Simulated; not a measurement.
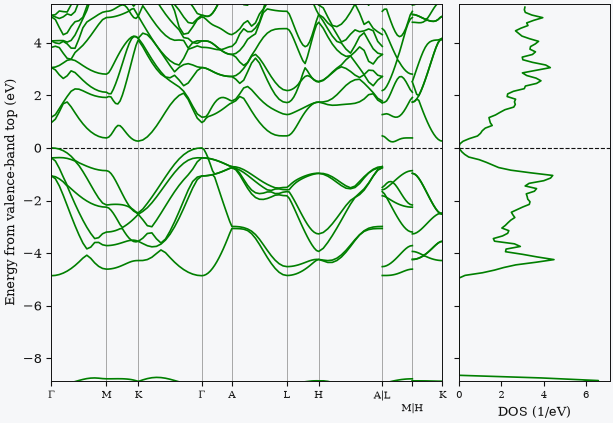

Band structure and density of states. Energies are counted from the top of the valence band.

Q: Which system does the plot belong to?
A. Ta$_{2}$Si, space group I4/mcm, 6 atoms in the cell; r2SCAN
B. C, space group P6_3/mmc, 8 atoms in the cell; PBE
C. TePb, space group Pnma (No. 62), 8 atoms in the cell; PBE
D. Mg$_{3}$Sb$_{2}$, space group P-3m1, 5 atoms in the cell; PBEsol

A: D. A semiconductor. The gap along this path is 0.23 eV and indirect, from the valence-band top at Γ to the conduction-band bottom between L and M; the smallest direct gap is 0.97 eV, at Γ. Points of the k mesh off the path narrow it to 0.11 eV. The top valence level at Γ is a single band, not degenerate (spin aside). The top valence band spans 2.5 eV and the lowest conduction band 1.9 eV. A hexagonal (primitive) lattice: the path Γ–M–K–Γ–A–L–H–A|L–M|H–K runs through the special points of its Brillouin zone.

Level of theory: DFT PBEsol, scalar-relativistic, plane waves, PAW, no spin polarisation, 12×12×6 k mesh.

Spin-orbit coupling is left out, which matters for Sb.

Cost: 4 timed runs behind this (inputs of 5 to 8 atoms) needed 29 s to 4.7 min of wall time each, on 1 to 2 threads of various AMD EPYC, Arm Neoverse and Intel Xeon processors. The hosts were shared with other jobs. The program was a development build.
